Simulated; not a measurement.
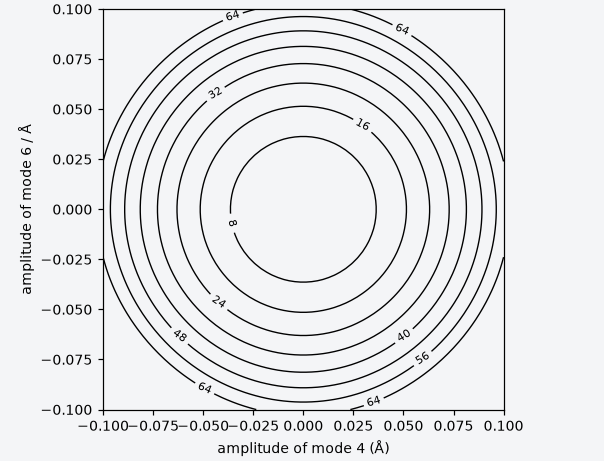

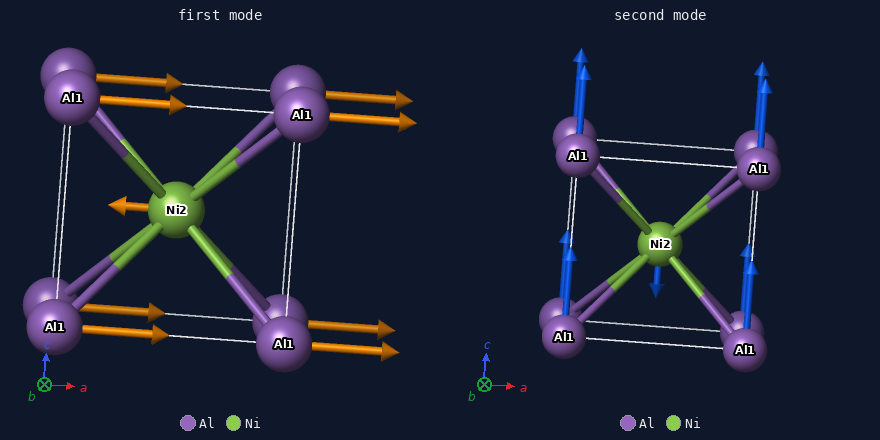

Energy landscape of AlNi (P4/mmm, No. 123; 2 atoms in the cell). The energy is mapped over two normal modes frozen in (zone-centre modes of the 2-atom cell of this scan). The first coordinate is: amplitude of mode 4 (289 cm⁻¹), largest displacement; the second: amplitude of mode 6 (289 cm⁻¹), largest displacement. Nothing is relaxed (the cell and all other modes fixed). Grid: 11 × 11 points; 36 points were computed and 85 follow by symmetry. Points are written as (first, second). Energies: meV per cell, counted from the lowest grid point. The runs have no spin polarisation; a magnetic state may lie lower. The calculation used an electronic-structure code, DFT PBE, scalar-relativistic, plane waves, PAW. Settings: cutoff 520 eV, k-mesh 16×16×16, gaussian smearing 0.15 eV, no spin polarisation.

The picture shows contour lines labelled in meV (none above 64). Between grid points the surface is interpolated. The second picture is the structure at the lowest point

Q: Describe this landscape.

A: The lowest grid point is at (0.00 Å, 0.00 Å). No other kind of well shows on this grid. The highest grid point, (−0.10 Å, −0.10 Å), lies 125 meV above the lowest.

Time for the 36 points that were run: 13 min on 4 threads of Arm Neoverse V1 (shared host).

PAW datasets: the set soft_1.
